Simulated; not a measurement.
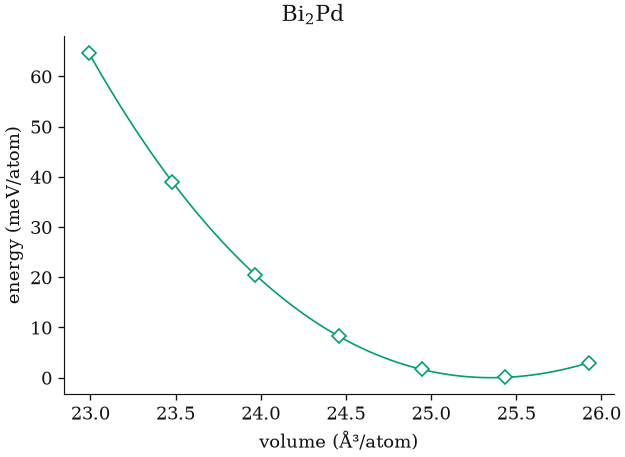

Plotted: energy against volume for Bi₂Pd, space group I4/mmm (No. 139).

The given structure:
```xyz
3
Lattice="-1.6810 1.6810 6.4915 1.6810 -1.6810 6.4915 1.6810 1.6810 -6.4915" Properties=species:S:1:pos:R:3 pbc="T T T"
Bi    0.0000    0.0000    8.2702
Bi    0.0000    0.0000    4.7128
Pd    0.0000    0.0000    0.0000
```

Method: plane-wave DFT, no spin polarisation; energies at scaled volumes of the given cell, shape and fractions fixed, counted from the fit's minimum, third-order Birch-Murnaghan fit. Level: PBE.

```csv
setting,value
k mesh,11×11×11
occupations,Fermi–Dirac
smearing width,0.05 eV
potentials,built-in PAW
wave cutoff,420 eV
density cutoff,1680 eV
```

> Give the fitted equation-of-state parameters.

A third-order Birch–Murnaghan fit gives V0 = 25.36 Å³/atom, B0 = 77.6 GPa and B′ = 4.9.

Note: spin-orbit coupling left out, heavy elements; the atomic fractions, and in a volume scan the shape, are frozen while scaling, which makes layered, chain and framework solids too stiff.

A run of the PBE equation of state behind this (3 atoms in its input) took 2.4 min of wall time on one thread of Intel Xeon at 2.3 GHz. The host was shared, and the program was a development build.
